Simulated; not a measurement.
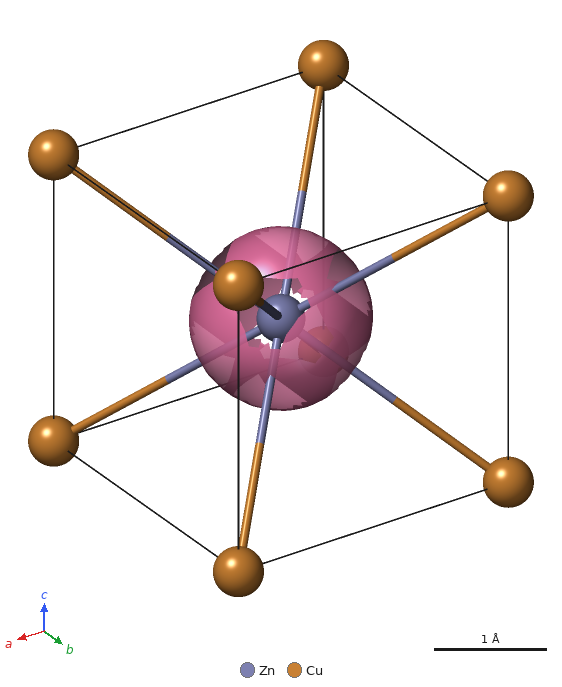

Figure 1: ZnCu. Density of the crystal less the sum of free-atom densities: pink surfaces at −0.04, none at +0.04 e/Å³, in the conventional cell seen at an oblique angle (the regions close to the nuclei are left out). Cores are masked to 0.8 Å (Zn) and 0.9 Å (Cu).

Space group Pm-3m; the calculation finds a residual pressure of about 2 GPa at this fixed cell.

These are results of DFT PBE, scalar-relativistic, plane waves, PAW, not measurements.

The plotted fields are those of the smooth pseudo-waves, so they aren't physical inside the PAW spheres.

Input

```
crystal:
  lattice:
    - [2.945, 0.0, 0.0]
    - [0.0, 2.945, 0.0]
    - [0.0, 0.0, 2.945]
  atoms:
    - { symbol: Zn, position: [0.5, 0.5, 0.5] }
    - { symbol: Cu, position: [0.0, 0.0, 0.0] }
basis:
  ecutwfc: 500
  fft_grid_basis: typed
kpoints:
  mp_grid: { grid: [12, 12, 12] }
hamiltonian:
  xc: pbe
scf:
  occupations: { method: gaussian, width: 0.05 }
output:
  forces: true
  stress: true
  eigenvalues: true
  bader: true
  write_density: true
  volumetric_format: npy
  elf: true
```

Launched as:

```sh
dft run input.yaml --threads 1 --pin off --max-ram 2560MiB --backend cpu --events-out ev --progress --plain --runs-dir out
```

The picture shows the conventional cell (a = 2.94 Å, b = 2.94 Å, c = 2.94 Å, α = 90.00°, β = 90.00°, γ = 90.00°).

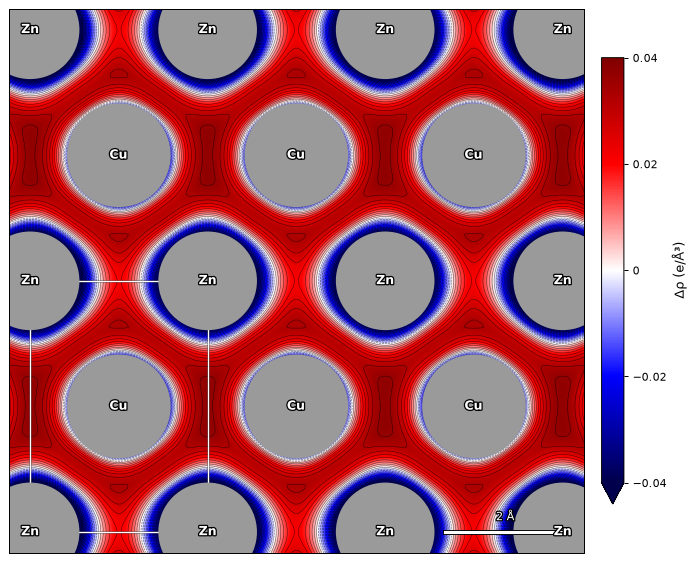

Second picture: a map on the (011̄) plane of the conventional cell, with grey discs over the atomic cores.

**Read the map: where is density gained and where lost?**

Cu–Zn (2.55 Å): Δρ is +0.03 e/Å³ at the midpoint.
Zn–Zn (2.94 Å): Δρ is +0.02 e/Å³ at the midpoint.
Cu–Cu (2.94 Å): Δρ is +0.04 e/Å³ at the midpoint.
Over the whole cell, outside the masked cores, the largest gain, 0.04 e/Å³, lies 1.5 Å from a copper nucleus and 1.8 Å from a zinc one, and the largest loss lies at the edge of the masked core of Zn.
The rearranged charge, half the integral of |Δρ|, is about 0.21 e an atom.
Bader charges: Zn +0.17 and Cu −0.17 e. Among metals such charges hang on how the charge between the atoms is shared out.

Timing: the run behind this (2 atoms in its input) took 22 s on one thread of Intel Xeon Platinum 8375C (Ice Lake), with a peak memory of 0.4 GiB. The host was shared, and the program was a development build.
